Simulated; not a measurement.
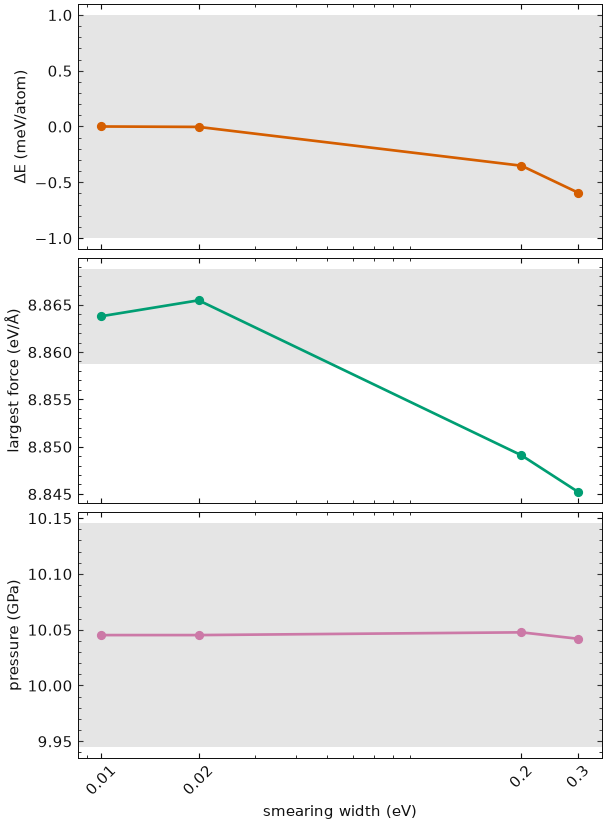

Scan of the smearing width.
System: SnO (Cmc2_1, 8 atoms in the cell).
Method: DFT PBE, scalar-relativistic, plane waves, PAW; cutoff 420 eV, 10×10×4 k-mesh, Methfessel–Paxton smearing.
ΔE is the free energy less its value at the smallest setting, 0.01 eV.
Dashed lines or grey bands mark the tolerance: 1 meV/atom, 0.005 eV/Å and 0.1 GPa.
The atoms sit off their equilibrium sites.

Q: From which setting is the free energy converged to 1 meV/atom?

A: The free energy is within 1 meV/atom of the smallest setting's value at every setting shown, 0.3 eV included. The largest deviation is 0.6 meV/atom.

Q: And the largest force, to 0.005 eV/Å?

A: The largest force is within 0.005 eV/Å of the smallest setting's value from 0.02 eV down. It is 8.845 eV/Å at 0.3 eV, 8.849 eV/Å at 0.2 eV and 8.864 eV/Å at 0.01 eV.

Q: And the pressure, to 0.1 GPa?

A: The pressure is within 0.1 GPa of the smallest setting's value at every setting shown, 0.3 eV included. The largest deviation is 0.003 GPa.

Run times: 4 timed runs behind this (PBE single point; inputs of 8 atoms) took 46 to 60 s of wall time each, on 2 threads of Intel Xeon at 2.5 GHz (Skylake/Cascade Lake). The hosts were shared, and the program was a development build.
